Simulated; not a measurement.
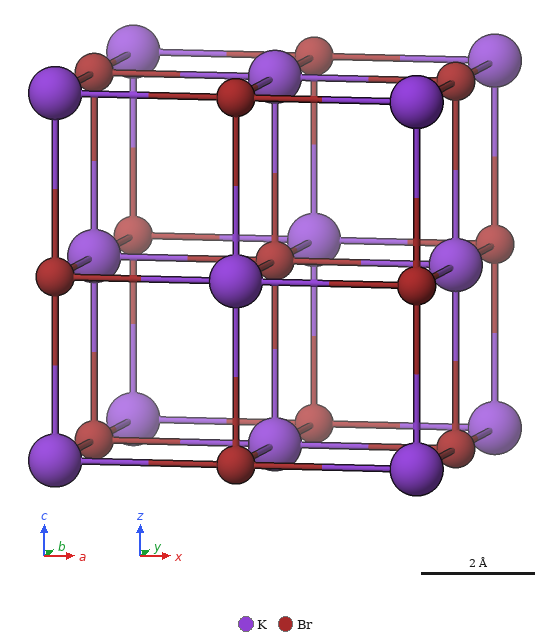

A scan of a crystal of KBr (Fm-3m): the ratio of the cell's length along [111] to its lengths across, counted as 1 for the reference, is changed at fixed volume (a trigonal path), with the atoms kept at their fractional coordinates. x, y and z are the Cartesian axes of the input. The picture shows the reference cell. A ball-and-stick model of the conventional cell (4 times the calculation's cell), seen slightly off an axis. Lengths and directions refer to the drawn axes.

The calculation used DFT PBE, scalar-relativistic, plane waves, PAW. Set-up: plane-wave cutoff 420 eV; k-point mesh 8 × 8 × 8; occupations gaussian; smearing width 0.05 eV; no spin polarisation. Energies (free energies at the smearing named) are counted from the cell as listed in its source, which wasn't relaxed.

The input:
```yaml
crystal:
  lattice:
    - [0.0, 3.2925, 3.2925]
    - [3.2925, 0.0, 3.2925]
    - [3.2925, 3.2925, 0.0]
  atoms:
    - { symbol: K, position: [0.0, 0.0, 0.0] }
    - { symbol: Br, position: [0.5, 0.5, 0.5] }
basis:
  ecutwfc: 420
kpoints:
  mp_grid: { grid: [8, 8, 8] }
hamiltonian:
  xc: pbe
scf:
  occupations: { method: gaussian, width: 0.05 }
output:
  forces: true
  stress: true
  eigenvalues: true
```

Run as
```bash
dft run input.yaml --threads 1 --pin off --max-ram 2560MiB --backend cpu --events-out ev --progress --plain --runs-dir out
```

> Predict the energy profile (the relative ratio: 0.50, 0.60, 0.71, 0.85, 0.93, 1.00, 1.08, 1.20, 1.41, 1.70, 2.00).

```csv
axial ratio over its reference value,energy change (meV/atom)
0.50,77
0.60,73
0.71,49
0.85,15
0.93,3
1.00,0
1.08,5
1.20,32
1.41,140
1.70,422
2.00,848
```

Of the computed points the lowest is at the relative ratio 1.00, 0 meV/atom. At the ends of the scan the energy is 77 meV/atom (0.50) and 848 meV/atom (2.00). The unrelaxed reference is under a pressure of 0.8 GPa. The distortion takes the space group from Fm-3m to R-3m, except for Pm-3m at 0.50. At the relative ratio 2.00 the cell of the drawing goes a 6.585 → 7.391 Å, b 6.585 → 7.391 Å, c 6.585 → 7.391 Å, α 90.0° → 60.0°, β 90.0° → 60.0°, γ 90.0° → 60.0°. The band gap on the mesh, 4.45 eV in the reference, closes at 2.00.

The computed profile:

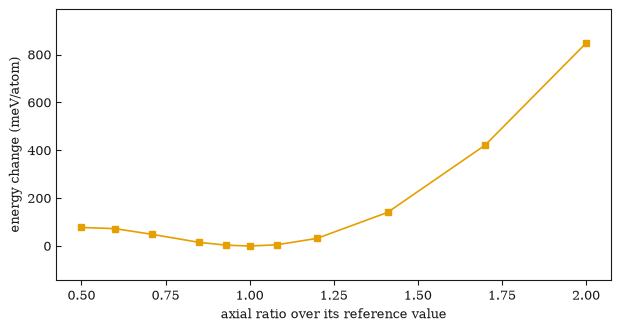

Cost: 11 of the runs behind this (PBE single point; inputs of 2 atoms) took 1.5 to 4 s of wall time each (median 2.9 s), on one thread of Arm Neoverse V2. The hosts were shared with other jobs. The program was a development build.
